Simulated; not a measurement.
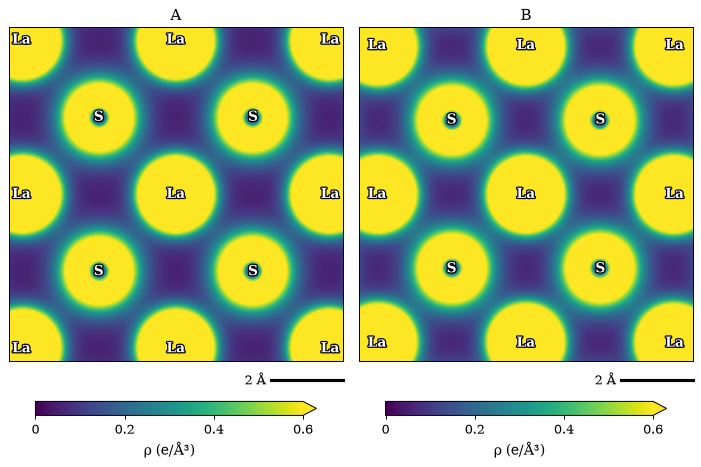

LaS. The valence pseudo-density of two cells that differ in size, on the (110) plane of each (indices in the axes of the calculation cell), at one length scale and on one colour scale: A has 28.0 Å³ an atom and B 25.1.

Method: DFT PBE, scalar-relativistic, plane waves, PAW.

What does the compression do to the bonding and the properties?

From the larger cell to the smaller, the shortest La–S contact goes from 3.04 to 2.93 Å, and the density at its midpoint from 0.2 to 0.24 e/Å³; the pressure goes from −6 to 1.2 GPa.

Time and hardware: of two timed runs behind this (PBE single point; inputs of 2 atoms), the shorter took 2 s of wall time and the longer 2.1 s, on one thread (processor not recorded). The program was a development build.
